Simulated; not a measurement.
Single-point calculation of TaN (part 2 of 2)

The same run, continued: TaN (P-62m, 6 atoms in the cell); DFT PBEsol+U+J, scalar-relativistic, plane waves, PAW, U = 2 eV, J = 0.9 eV on Ta atom 1 d; U = 2 eV, J = 0.9 eV on Ta atom 2 d; U = 2 eV, J = 0.9 eV on Ta atom 3 d, spin-polarised; cutoff 420 eV, 4×4×6 k-mesh, Gaussian smearing of 0.05 eV, collinear spins. The structure derives from an entry of the Crystallography Open Database. It belongs to a series of runs on one base structure; here: antiferromagnetic start, free.

Geometry of the input (Å; fractional positions):
```
5.1960  0.0000  0.0000
-2.5980  4.4999  0.0000
0.0000  0.0000  2.9110
Ta 0.3333  0.6667  0.5000
Ta 0.6667  0.3333  0.5000
Ta 0.0000  0.0000  0.0000
N  0.3928  0.0000  0.0000
N  0.6071  0.6071  0.0000
N  -0.0000  0.3928  0.0000
```

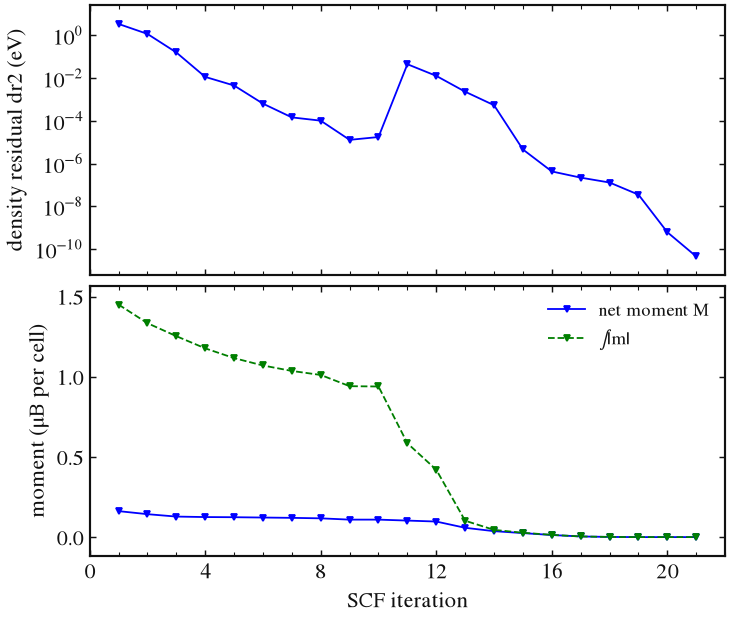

Fig. 1: Convergence of the self-consistent field: density residual dr2 and magnetic moment against the SCF iteration. The residual comes down, with one marked jump up, by a factor of about 2.5 × 10³, at step 11. The net moment goes from 0.2 to 0.0 μB per cell, and ∫|m| falls to zero.

```
SCF converged after 21 iterations
Magnetization: 0.0000 μB (27.0000 up, 27.0000 down)
Absolute magnetization: 0.0000 μB (∫|ρ↑−ρ↓|, with the PAW one-centre terms)
Spin contamination: 0.0000 ħ² per cell (⟨S²⟩ above its minimum at these occupations)
Per-site moments (μB) at R_I (Å): [(1.0070110014670993e-6, 0.892213750721576), (3.777647654158894e-7, 0.892213750721576), (1.1577568982861594e-6, 0.8420150719977306), (-3.976509737132005e-7, 0.8420150719977306), (-2.3262622800010796e-8, 0.8420150719977306), (-4.0127122079631645e-7, 0.8420150719977306)]
Free energy (F): -30559.100382 eV
Harris-Foulkes:  -30559.100382 eV  (|F-HF|=3.27e-11)
Internal energy: -30559.096826 eV  (E = F + TS)
E sigma→0 (E₀):  -30559.098604 eV
Entropy (-TS):   -0.003556 eV (-0.593 meV/atom)
Fermi energy:    19.722157 eV
--- Per-component energies (eV) ---
  E_band       = -223.858304
  E_kinetic    = 1496.172925
  E_local      = -2035.511098  (includes V_loc(G=0)·N_el)
  E_nonlocal   = 188.346432
  E_hartree    = 687.047799
  E_xc         = -832.603334
  E_vxc        = -843.557655  (∫ρ·V_xc dr)
  E_hubbard    = 3.836550  (on-site DFT+U / exact-exchange correction)
  E_vhub       = 1.512115  (the Hubbard potential's part of the band-sum identity)
  E_paw        = -25186.206444  (= ΣΔE_a)
  E_vpaw       = -404.917479  (= ΣTr[D̂ρ^β])
  E_aug_tail   = 0.000824  (compensation charges beyond the density's cutoff)
  E_ewald      = -4880.905716
  E_core_change = 0.725236  (= ΣΔE_core)
  E_smearing   = -0.003556  (= −TS)
  E_closure    = -0.000000  (closes the sum)
  Σ components = -30559.100382   (vs F -30559.100382, Δ=0.00e0)
--- DFT+U+J on-site energies (Liechtenstein; fll double counting; per corrected site; eV) ---
  site 0 (l=d): U=2.0000  J=0.9000  Tr N=3.6960  E_int=9.821212  E_dc=8.554016  E_U=1.267196
  site 1 (l=d): U=2.0000  J=0.9000  Tr N=3.6960  E_int=9.821215  E_dc=8.554019  E_U=1.267196
  site 2 (l=d): U=2.0000  J=0.9000  Tr N=3.8098  E_int=10.455538  E_dc=9.153380  E_U=1.302158
--- Specified on-site occupations, and those of the state reported ---
  electrons in the specified blocks: 6.3000 specified, 11.2018 found
  site 2 (l=d) ↑: largest change of an orbital's occupation 0.6098; electrons 2.0000 specified, 1.9049 found; spectral distance 0.9749
  site 1 (l=d) ↓: largest change of an orbital's occupation 0.5822; electrons 2.0000 specified, 1.8480 found; spectral distance 0.9586
  site 0 (l=d) ↑: largest change of an orbital's occupation 0.5822; electrons 2.0000 specified, 1.8480 found; spectral distance 0.9586
  site 2 (l=d) ↓: largest change of an orbital's occupation 0.4589; electrons 0.1000 specified, 1.9049 found; spectral distance 0.8146
  site 1 (l=d) ↑: largest change of an orbital's occupation 0.4271; electrons 0.1000 specified, 1.8480 found; spectral distance 0.7901
  site 0 (l=d) ↓: largest change of an orbital's occupation 0.4271; electrons 0.1000 specified, 1.8480 found; spectral distance 0.7901
--- Forces (eV/Å), atoms counted from 1 ---
  atom   1  Ta     0.00000119     0.00000331     0.00000000
  atom   2  Ta     0.00000235    -0.00000432     0.00000000
  atom   3  Ta    -0.00000394     0.00000145    -0.00000000
  atom   4  N     -0.01464359    -0.00000003    -0.00000000
  atom   5  N      0.00732162     0.01268223     0.00000000
  atom   6  N      0.00732192    -0.01268217     0.00000000
  max |Σ_I F_I| component: 4.64e-7 eV/Å
--- Stress (GPa, compression-positive) ---
       -2.602841      -0.000000      -0.000000
       -0.000000      -2.602847       0.000000
       -0.000000       0.000000      -3.213575
  P = ⅓ Tr σ = -2.8064 GPa (-28.064 kbar)
--- Band table (eV; the first three rows and the last of 80) ---
  k-point 0 ↑: bands = ["-49.7765", "-49.7310", "-49.1706", "-16.6018", "-16.6018", "-16.2509", "-16.2509", "-16.0563", "-15.9470", "-15.8270", "-15.8270", "-15.2232", "1.3174", "4.0782", "4.0782", "10.2129", "13.0591", "13.0591", "13.1054", "13.9145", "13.9145", "14.5945", "14.5945", "15.3861", "16.2872", "17.6855", "18.7214", "18.7214", "20.3176", "20.3176", "21.4220", "21.5591", "21.5591", "22.1337", "22.9193", "22.9193"]
  k-point 1 ↑: bands = ["-49.7652", "-49.7203", "-49.1616", "-16.5648", "-16.5648", "-16.2813", "-16.2108", "-16.2108", "-16.1484", "-15.8252", "-15.8252", "-15.3958", "1.8250", "3.9475", "3.9475", "11.1030", "12.6082", "12.6082", "13.3230", "13.7509", "13.7509", "14.2926", "14.4318", "14.4318", "17.3018", "18.0074", "18.0074", "18.8417", "21.1387", "21.1387", "21.6241", "21.6241", "21.8691", "22.6234", "23.1721", "23.1721"]
  k-point 2 ↑: bands = ["-49.7422", "-49.6987", "-49.1419", "-16.7076", "-16.5334", "-16.4905", "-16.4905", "-16.1225", "-16.1225", "-15.8296", "-15.8296", "-15.7289", "2.9593", "3.6622", "3.6622", "11.5836", "11.9608", "11.9608", "12.9442", "12.9442", "13.0880", "14.7020", "14.7020", "14.8759", "17.3318", "17.3319", "19.8151", "21.2134", "21.2134", "21.4870", "21.9054", "21.9054", "23.0413", "23.1051", "23.1051", "23.7682"]
  k-point 39 ↓: bands = ["-49.7150", "-49.7019", "-49.1303", "-16.8727", "-16.7830", "-16.4817", "-16.3846", "-16.1710", "-16.0408", "-15.8605", "-15.8390", "-15.8103", "3.2625", "3.6383", "3.9564", "10.9869", "11.8200", "11.9675", "12.0376", "12.6893", "13.3647", "14.1861", "14.9007", "15.6254", "16.4405", "17.6918", "18.7597", "20.1687", "20.9705", "22.9182", "22.9196", "23.0195", "23.3201", "23.8933", "24.4925", "25.1193"]
Occupation matrices written to [file]
--- Löwdin populations: 6 sites ---
  site symbol       q [e]    m [muB]
     0     Ta     12.1485     0.0000
     1     Ta     12.1485     0.0000
     2     Ta     12.3866     0.0000
     3      N      5.6755    -0.0000
     4      N      5.6755    -0.0000
     5      N      5.6755    -0.0000
  spilling = 0.005369 (of n_electrons = 54.000000)
--- Occupation matrices: 3 shells (run DFT+U table (all-electron-ortho-atomic); ε = 7.56e-4) ---
  Ta0 d_5D: site group C3h (-6)
  Ta0 d_5D up     Tr n = 1.8480  λ = 0.313 0.313 0.388 0.388 0.447  [2× xz 0.50 E''(1.00) | 2× x2-y2 0.50 E'(1.00) | z2 1.00 A'(1.00)]
  Ta0 d_5D dn     Tr n = 1.8480  λ = 0.313 0.313 0.388 0.388 0.447  [2× xz 0.50 E''(1.00) | 2× x2-y2 0.50 E'(1.00) | z2 1.00 A'(1.00)]
  specified occupation → Ta0 d_5D up: matrix, ‖Δ‖_F = 0.9586, Tr Δ = +0.1520, displaced = 1.0291, d_λ = 0.9586; orbital distance = 0.7071
  specified occupation → Ta0 d_5D dn: matrix, ‖Δ‖_F = 0.7901, Tr Δ = -1.7480, displaced = 0.8740, d_λ = 0.7901; orbital distance = 0.0000
  Ta1 d_5D: site group C3h (-6)
  Ta1 d_5D up     Tr n = 1.8480  λ = 0.313 0.313 0.388 0.388 0.447  [2× xz 0.50 E''(1.00) | 2× x2-y2 0.50 E'(1.00) | z2 1.00 A'(1.00)]
  Ta1 d_5D dn     Tr n = 1.8480  λ = 0.313 0.313 0.388 0.388 0.447  [2× xz 0.50 E''(1.00) | 2× x2-y2 0.50 E'(1.00) | z2 1.00 A'(1.00)]
  specified occupation → Ta1 d_5D up: matrix, ‖Δ‖_F = 0.7901, Tr Δ = -1.7480, displaced = 0.8740, d_λ = 0.7901; orbital distance = 0.0000
  specified occupation → Ta1 d_5D dn: matrix, ‖Δ‖_F = 0.9586, Tr Δ = +0.1520, displaced = 1.0291, d_λ = 0.9586; orbital distance = 0.7071
  Ta2 d_5D: site group D3h (-6m2)
  Ta2 d_5D up     Tr n = 1.9049  λ = 0.353 0.353 0.360 0.360 0.479  [2× x2-y2 0.50 E'(1.00) | 2× xz 0.50 E''(1.00) | z2 1.00 A1'(1.00)]
  Ta2 d_5D dn     Tr n = 1.9049  λ = 0.353 0.353 0.360 0.360 0.479  [2× x2-y2 0.50 E'(1.00) | 2× xz 0.50 E''(1.00) | z2 1.00 A1'(1.00)]
  specified occupation → Ta2 d_5D up: matrix, ‖Δ‖_F = 0.9749, Tr Δ = +0.0951, displaced = 1.0534, d_λ = 0.9749; orbital distance = 0.7071
  specified occupation → Ta2 d_5D dn: matrix, ‖Δ‖_F = 0.8146, Tr Δ = -1.8049, displaced = 0.9024, d_λ = 0.8146; orbital distance = 0.0000
  Tr n, λ and their labels are of the run-group-symmetrised matrices; stabiliser: 24 of 24 elements of G0×{1,Θ} (closed), max defect 5.7e-6 at τ = 1.6e-4
```

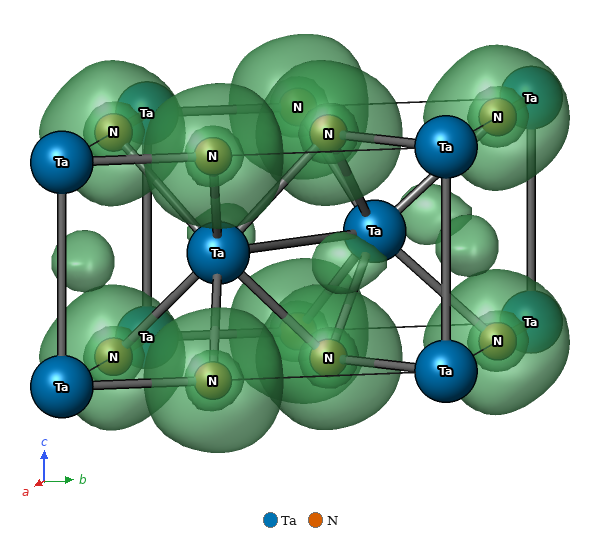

Fig. 2: Isosurface of the electron localisation function at 0.6 (green), seen slightly off an axis. Only the valence region is drawn (cores and ρ < 0.01 e/Å³ removed). Sticks mark near contacts. The outline is the cell set on symmetry axes. Values along some short contacts: Ta–N (2.04 Å): the ELF is about 0.30 at the midpoint (a polar contact without a shared pair, in a metal). Ta–Ta (2.91 Å): the ELF is about 0.25 at the midpoint (no localised pair between them). The plotted fields are those of the smooth pseudo-waves, so they aren't physical inside the PAW spheres.

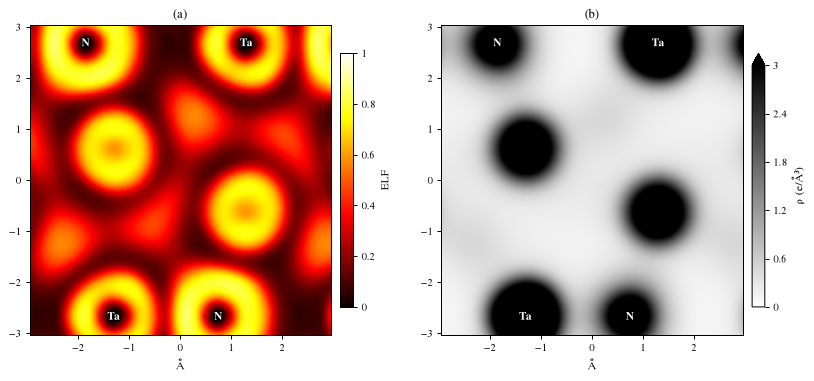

Fig. 3: (a) electron localisation function; (b) valence charge density (pseudo) on the (101) plane of the conventional cell. Atoms in the plane: Ta and N. Ta–N (2.04 Å): ρ is about 0.87 e/Å³ halfway; the ELF is about 0.30 at the midpoint; no shared pair; the contact is polar. Away from the nuclei the density in this plane falls to 0.12 e/Å³ at its lowest. The strong features right at Ta lie inside the PAW spheres (semicore, d or f shells) and say nothing about bonding.

The run behind this (6 atoms in its input) took 4.9 s of wall time on 4 threads of AMD EPYC 9R45 (Zen 5), with a peak memory of 0.54 GiB. Launch command: `dft run input.yaml --threads 4 --pin off --max-ram 6144MiB --backend cpu --events-out ev --progress --plain --runs-dir out`. The host was shared, so the time is rough. The program was a development build.
